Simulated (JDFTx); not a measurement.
**Energy of ScS along an even scaling of the cell**

System: ScS (Fm-3m, 2 atoms in the cell).
Method: Kohn-Sham DFT of a periodic cell, PBE, PseudoDojo-SR-PBE-0.5-standard, no spin polarisation (JDFTx 1.7.0 (patched build)).

The 7 runs differ only in the geometry, by an even scaling of the cell at fixed fractional positions. The structure derives from an entry of the Crystallography Open Database.

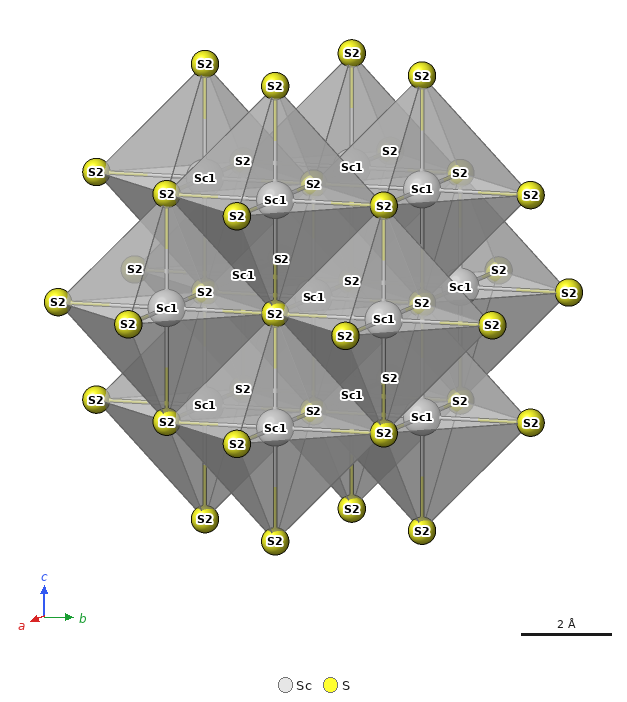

Figure 1. The structure of run 4 (polyhedral view of the cell 4 times as large as that of the calculation, set on its symmetry axes, seen slightly off an axis; polyhedra are completed across the faces of the cell; atoms are numbered from 1 in the order of the input).

### Input of run 4
```
lattice \
    0.0000000000     4.8811625799     4.8811625799 \
    4.8811625799     0.0000000000     4.8811625799 \
    4.8811625799     4.8811625799     0.0000000000
coords-type Lattice
ion Sc     0.5000000000     0.5000000000     0.5000000000 1
ion S      0.0000000000     0.0000000000     0.0000000000 1

ion-species pseudo/Sc.upf
ion-species pseudo/S.upf
elec-cutoff 39
elec-ex-corr gga-PBE
kpoint-folding 9 9 9
elec-smearing Fermi 0.0018374661
elec-n-bands 14
electronic-SCF nIterations 100 energyDiffThreshold 1e-08
electronic-minimize nIterations 30 energyDiffThreshold 1e-7
forces-output-coords Cartesian

dump-name run.$VAR
dump End Ecomponents EigStats BandEigs Kpoints Forces Stress
```

Command:
```bash
jdftx -c 1 -i ScS.in -o ScS.out
```

Run 5 differs from it as follows:
```diff
-    0.0000000000     4.8811625799     4.8811625799 \
-    4.8811625799     0.0000000000     4.8811625799 \
-    4.8811625799     4.8811625799     0.0000000000
+    0.0000000000     4.9134891020     4.9134891020 \
+    4.9134891020     0.0000000000     4.9134891020 \
+    4.9134891020     4.9134891020     0.0000000000
```

### Results, with one run withheld

| run | volume per atom (Å³) | free energy per atom, from the lowest run given (meV) | pressure (GPa) |
| --- | --- | --- | --- |
| 1 | 16.199 | 48.40 | 10.98 |
| 2 | 16.544 | 27.91 | 8.07 |
| 3 | 16.889 | 13.39 | 5.43 |
| 4 | 17.233 | 4.24 | 3.06 |
| 5 | 17.578 | ? | ? |
| 6 | 17.923 | 0.00 | −1.01 |
| 7 | 18.267 | 4.02 | −2.75 |

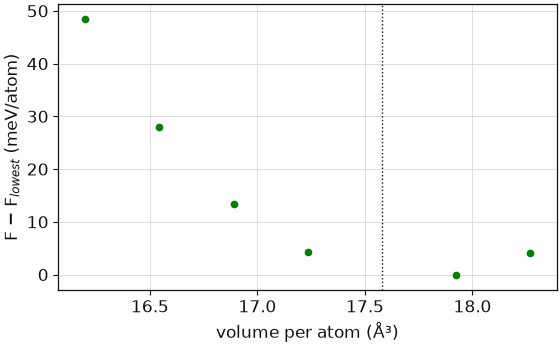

Figure 2. Free energy per atom of the runs given; the dotted line marks run 5.

What should run 5 give?

A cubic polynomial in V^(−2/3) (the Birch–Murnaghan form), fitted to the 6 runs given, misses them by at most 0.01 meV per atom. With x = V^(−2/3) − 0.15037 Å⁻², it reads F = 5.9944 + 3891.3 x + 5.7883e+05 x² + 3.5012e+05 x³ (meV per atom). At run 5 it gives −0.07 meV per atom, and the run itself gives −0.07. The slope of the fit gives a pressure −dF/dV of 0.95 GPa there, and the run prints 0.93 GPa. The fit has its minimum at 17.743 Å³ per atom, where V d²F/dV² gives 99.8 GPa: the bulk modulus at this level, since symmetry fixes the shape and the positions.

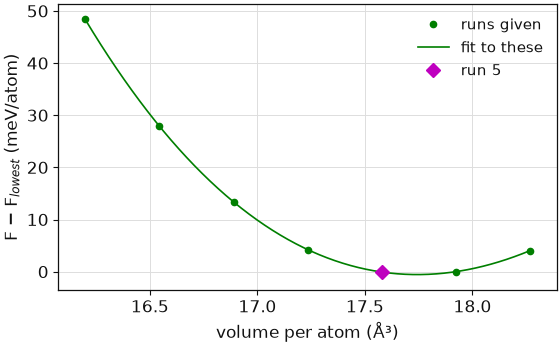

Figure 3. The fit and the withheld run.

### Some lines of the output (run 5)
```
[...]
elec-smearing Fermi 0.00183747
unit cell volume = 237.247
     Etot =      -57.1720304143986766
        F =      -57.1723520596388539
	HOMO-LUMO gap: +0.003074
	Optical gap  : +0.018014 at state 0 ( [ +0.000000 +0.000000 +0.000000 ] spin 0 )
```

Notes: The cell holds an odd number of electrons but the run has no spin polarisation.

Time and hardware: 7 timed runs behind this (PBE equation of state; inputs of 2 atoms) needed 47 to 52 s of wall time each (median 49 s), on one thread of Arm Neoverse V2. The hosts were shared with other jobs.
